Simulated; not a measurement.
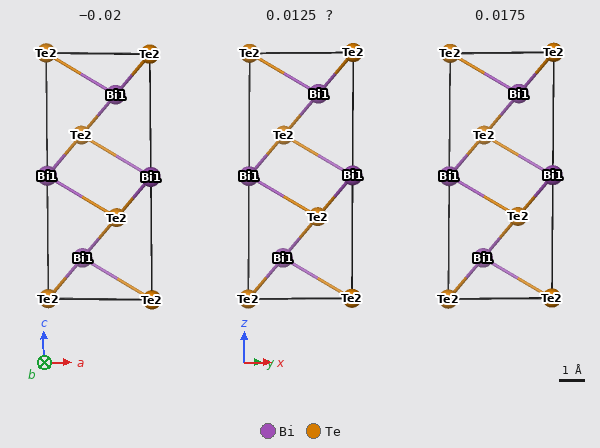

A scan of crystalline BiTe (R-3m): the cell is strained in shear in the xz plane, with the atoms kept at their fractional coordinates. x, y and z are the Cartesian axes of the input. Style: ball-and-stick. Shown: the conventional cell (3 times the calculation's cell), along the b axis. Lengths and directions refer to the drawn axes.

Computed with an electronic-structure code, DFT PBE, scalar-relativistic, plane waves, PAW. (plane-wave cutoff 420 eV; k-point mesh 12 × 12 × 12; occupations gaussian; smearing width 0.15 eV; no spin polarisation). Energies (free energies at the smearing named) are counted from the cell as listed in its source, which wasn't relaxed.

```tsv
engineering shear strain	energy change (meV/atom)
−0.0200	1.12
−0.0100	0.28
0.0000	0.00
0.0050	0.07
0.0075	0.16
0.0125	?
0.0150	0.63
0.0175	0.86
```

Question: Estimate the missing energy from the other rows, and compare with the calculation.

Answer: A straight line between the two neighbours gives 0.47 meV/atom. A cubic through the four nearest rows (0.0050, 0.0075, 0.0150, 0.0175) gives, with Lagrange weights, (−0.2000)(0.07) + (0.5000)(0.16) + (1.0000)(0.63) + (−0.3000)(0.86) = 0.44 meV/atom. The calculation gives 0.44 meV/atom, so the cubic is right to the digits shown and the straight line 0.03 meV/atom too high, as the curve bends upwards here.

The whole profile:

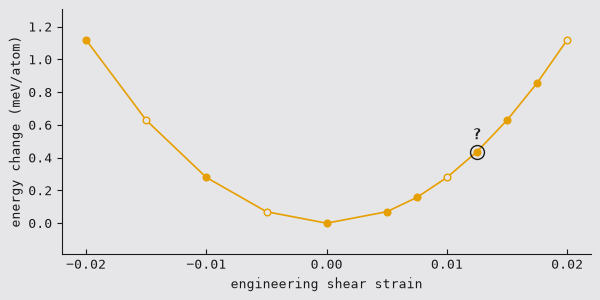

Timing: 8 of the runs behind this (PBE single point; inputs of 2 atoms) needed 11 to 72 s of wall time each (median 50 s), on one thread of Arm Neoverse V2 or Intel Xeon at 2.7 GHz. Launch command: `dft run input.yaml --threads 1 --pin off --max-ram 2560MiB --backend cpu --events-out ev --progress --plain --runs-dir out`. The hosts were shared, so the times are rough. The program was a development build.
